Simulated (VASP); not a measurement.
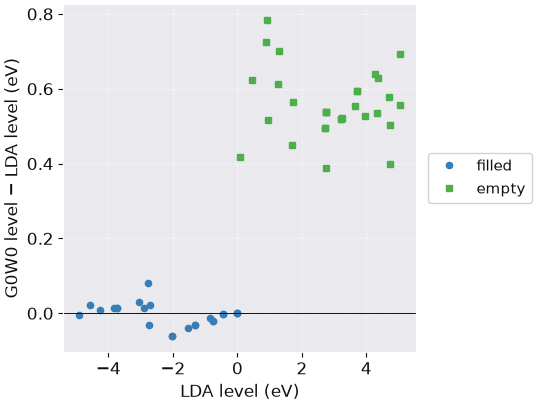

Change of each level from LDA to G0W0 against its LDA energy, both sets counted from their own valence top. Levels over 8 eV under the top or 5 eV above the conduction bottom aren't drawn.

System: antifluorite-type Mg2Ge, space group Fm-3m, 3 atoms in the primitive cell; cubic a = 6.378 Å. Starting point: LDA, VASP PAW LDA potentials, release 64 (Ge_d_GW, Mg_GW), no spin polarisation, no spin-orbit coupling, 4×4×4 k mesh, 500 eV cutoff, Gaussian smearing of 0.01 eV (VASP). Many-body step: G0W0 with GW iterations 1, cutoff of the response function 150 eV, frequency points 50 and empty bands 270.

> By how much does the gap open?

Over the k points that were corrected, the smallest gap goes from 0.09 eV in LDA (Γ to X) to 0.50 eV in G0W0 (Γ to X), a change of +0.41 eV.

> Is the valence band stretched or squeezed?

Down to 4.9 eV under the top, the filled levels keep their depth under the top to within 0.08 eV.

> What are the quasiparticle weights at the band edges?

The quasiparticle weight (renormalisation factor) lies between 0.73 and 0.76 for the top filled and first empty levels.

```csv
k point,LDA direct gap (eV),G0W0 direct gap (eV)
Γ,0.92,1.70
L,1.63,2.37
X,2.12,2.59
```

The k mesh is coarse (spacing up to 0.43 Å⁻¹), so the values aren't converged. Bands, screening cutoff and mesh are small and nothing is extrapolated, so the quasiparticle values aren't converged. Spin-orbit coupling is left out, which matters for Ge.

Time and hardware: the VASP run behind this (3 atoms in its input) needed 92 s on 4 MPI ranks of Intel Xeon 6975P-C (Granite Rapids). Launch command: `mpirun -np 4 vasp_std > vasp.out`. The host was shared with other jobs, which can slow a run.
